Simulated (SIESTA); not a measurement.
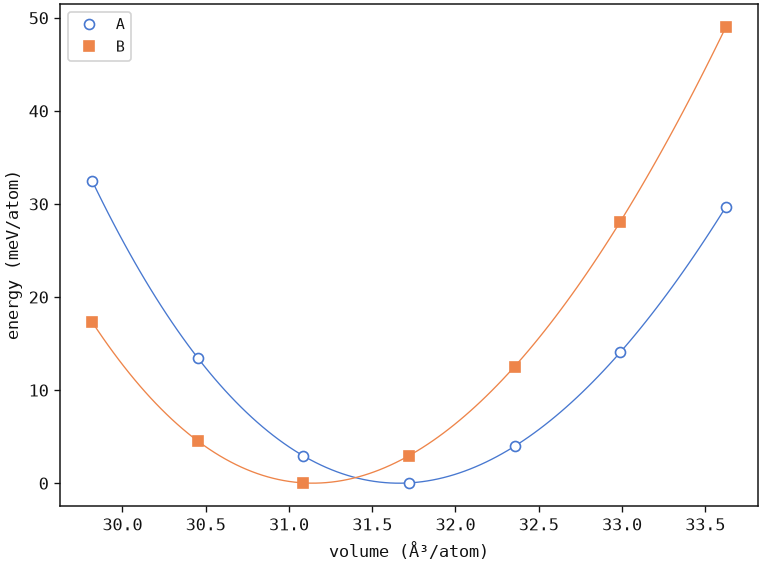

The figure compares two calculations of the energy against volume, each curve from its own zero. The first is for MoS₂, space group P-3m1 (No. 164).

The cell holds 6 atoms.

Method: DFT in numerical atomic orbitals with pseudopotentials, no spin polarisation; energies at scaled volumes of the given cell, shape and fractions fixed, counted from the fit's minimum, third-order Birch-Murnaghan fit (SIESTA 5.4.2). Level: LDA.

- k mesh: 10×10×2
- occupations: Fermi–Dirac
- smearing width: 0.05 eV
- potentials: PseudoDojo 0.4 standard, converted to PSML, two zetas on semicore shells
- program settings: basis DZP, mesh cutoff 800 Ry

In the second, the level changes from LDA to PBEsol.

> Which of A and B is the second calculation, and what did the change do?

A. The equilibrium volume rises from 31.14 to 31.66 Å³/atom (+1.7 %) and the bulk modulus falls from 91.1 to 87.1 GPa (−4.4 %).

For both, limits of the calculation: mulliken charges mean little with such far-reaching orbitals; the atomic fractions, and in a volume scan the shape, are frozen while scaling, which makes layered, chain and framework solids too stiff.

V0 and the bulk modulus come from third-order Birch–Murnaghan fits.

Wall time of the runs with 6 atoms in the input: LDA single point (7 runs), 74 to 90 s each; PBEsol single point (7 runs), 1.8 to 2.1 min each; LDA equation of state, 9.6 min; PBEsol equation of state, 14 min. They ran on one thread of Arm Neoverse V1 or Intel Xeon 6975P-C (Granite Rapids). Each time covers all that its run computed. The hosts were shared with other jobs.
